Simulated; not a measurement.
The structure in question:

```
CELL_PARAMETERS angstrom
3.25507 0.00000 0.00000
0.00000 3.25507 0.00000
0.00000 0.00000 3.25507
ATOMIC_POSITIONS crystal
Ti 0.00000 0.00000 0.00000
Ti 0.50000 0.50000 0.50000
```

Before looking at a picture, describe the arrangement of atoms.

The element is titanium. Space group Im-3m (No. 229), lattice body-centred cubic. Its structure type: body-centred cubic (W type). The cell holds two atoms. Each Ti has eight Ti in a cubic arrangement at 2.82 Å. Some metal-metal contacts may not be counted. The bonds build a three-dimensional framework.

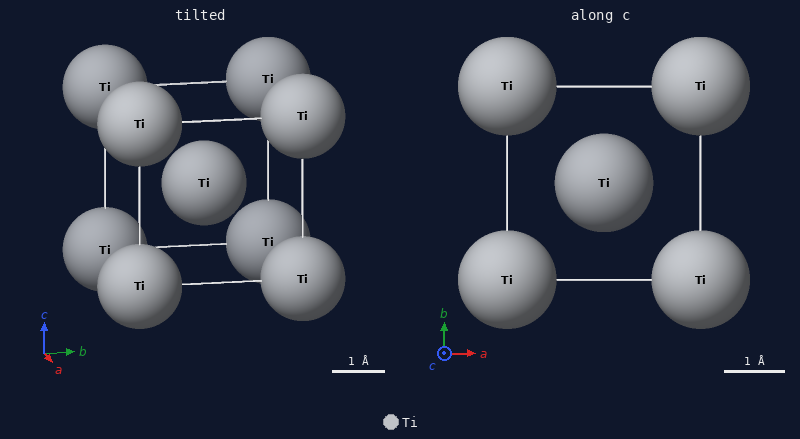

Structure drawing (spheres-only), viewed slightly off an axis and along the c axis. The edges of the conventional unit cell are marked.

Origin of the cell: a structure based on an entry of the Crystallography Open Database. Earlier steps of the study may have refined or changed the cell and positions. It went into a calculation with the program.

Run time: the PBE single point behind this (8 atoms in its input) took 5.1 s (wall time) on 2 threads of Arm Neoverse V1, with a peak memory of 0.46 GiB. The host was shared, and the program was a development build.
